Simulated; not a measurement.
System: MgO, space group P6_3/mmc (No. 194).

Starting cell:
```
Mg O
1.0
     3.49397    0.00000    0.00000
    -1.74698    3.02587    0.00000
     0.00000    0.00000    4.19427
Mg O
2 2
Direct
  0.66667 0.33333 0.75000
  0.33333 0.66667 0.25000
  0.66667 0.33333 0.25000
  0.33333 0.66667 0.75000
```

How it was computed, with an electronic-structure code: perturbation theory at the zone centre of a relaxed insulator, optical modes (intensities summed over a level), dielectric tensors and Born charges, a negative frequency is imaginary, spin-unpolarised plane waves. Level: PBEsol.

periodic directions 3; potentials PAW; wave cutoff 420 eV; k mesh 9×9×6.

What does the calculation give for the infrared spectrum of the zone-centre phonons?

The strongest infrared line is at 491.1 cm⁻¹, followed by 372.8 (64 % of it).

```csv
frequency (cm⁻¹),degeneracy,infrared ((debye/Å)²/amu)
288.6,2,0
372.8,1,19.4
405.0,1,0
491.1,2,30.1
499.3,2,0
532.0,1,0
```

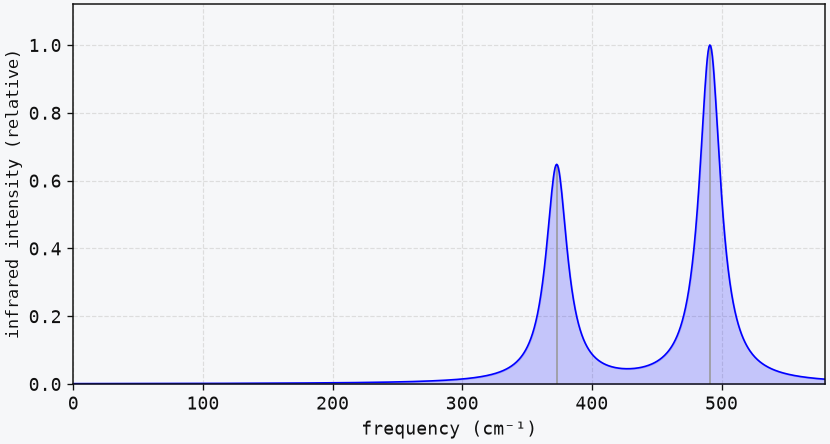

Lines are broadened by Lorentzians of 20 cm⁻¹ full width; the spectrum is scaled to its strongest line. These are zero-field (TO) frequencies; inactive modes don't show.

The PBEsol phonon run behind this needed 72 s of wall time on 2 threads of Arm Neoverse V1, with a peak memory of 0.84 GiB. Launch command: `dft run input.yaml --threads 2 --pin off --max-ram 2211MiB --backend cpu --events-out ev --progress --plain --runs-dir out`. The host was shared, and the program was a development build.
